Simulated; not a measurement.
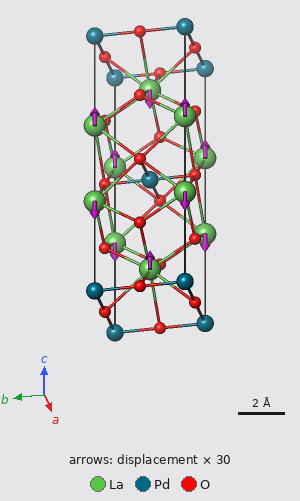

A relaxation of crystalline La$_{2}$PdO$_{4}$ (set up in I4/mmm) (coarse preliminary run). The starting structure is drawn; purple arrows show the displacements (the part carried along by the change of the cell is left out), magnified 30 times.

Style: ball-and-stick. Shown: the conventional cell (2 times the calculation's cell), from a free direction. Lengths and directions refer to the drawn axes.

These are results of DFT PBE, scalar-relativistic, plane waves, PAW, not measurements.

Input file:
```yaml
crystal:
  lattice:
    - [-2.03423601, 2.03423601, 6.33096386]
    - [2.03423601, -2.03423601, 6.33096386]
    - [2.03423601, 2.03423601, -6.33096386]
  atoms:
    - { symbol: La, position: [0.351, 0.351, 0.0] }
    - { symbol: La, position: [0.649, 0.649, 0.0] }
    - { symbol: Pd, position: [0.0, 0.0, 0.0], spin: 0.17 }
    - { symbol: O, position: [0.5, 0.0, 0.5], spin: 0.07 }
    - { symbol: O, position: [0.0, 0.5, 0.5], spin: 0.07 }
    - { symbol: O, position: [0.75, 0.25, 0.5] }
    - { symbol: O, position: [0.25, 0.75, 0.5] }
basis:
  ecutwfc: 420
kpoints:
  mp_grid: { grid: [8, 8, 8] }
hamiltonian:
  xc: pbe
scf:
  occupations: { method: gaussian, width: 0.1 }
output:
  forces: true
  stress: true
  eigenvalues: true
  populations: true
magnetization:
  spin_polarized: true
relax:
  adjacent_minimum: "off"
  f_tol: 0.05
  max_steps: 80
  cell: { stress_tol: 0.5 }
```

Run as
```bash
dft run input.yaml --threads 8 --pin off --max-ram 14336MiB --backend cpu --events-out ev --progress --plain --runs-dir out
```

### Atoms of which element are displaced furthest, and by how much?

Lanthanum: up to 0.031 Å, against 0.000 Å for oxygen.

### Describe the change and its energy.

The largest moves relative to the cell, 0.031 Å, are those of La1 and La2. La1 goes along −c. O and Pd stay in place. The drawn cell changes as follows: a = b 4.068 → 4.085 Å (+0.4 %), c 12.662 → 12.668 Å (0.0 %); the volume changes by +0.8 %. Near-neighbour distances that change, for instance: La1–O4 2.774 → 2.802 Å, La1–Pd3 3.440 → 3.468 Å, La1–O6 2.403 → 2.394 Å, Pd3–O4 2.034 → 2.042 Å. The space group stays I4/mmm (No. 139). The energy falls by 3.2 meV per atom in 2 accepted moves (4 points after the start). The largest force component goes from 0.63 to 0.016 eV/Å. Pressure: 0.74 GPa at the start and 0.19 GPa at the end. The line search rejected the trial step at point 1 of the run. The SCF was repeated once at an unchanged geometry on a basis and grid sized afresh for the cell, which shifted the energy by 0.4 meV per atom at most. The program noted that the starting moments weren't kept. Cost: 27 s on 8 threads of Intel(R) Xeon(R) 6975P-C (Granite Rapids), on a shared host, peak memory 0.89 GiB.
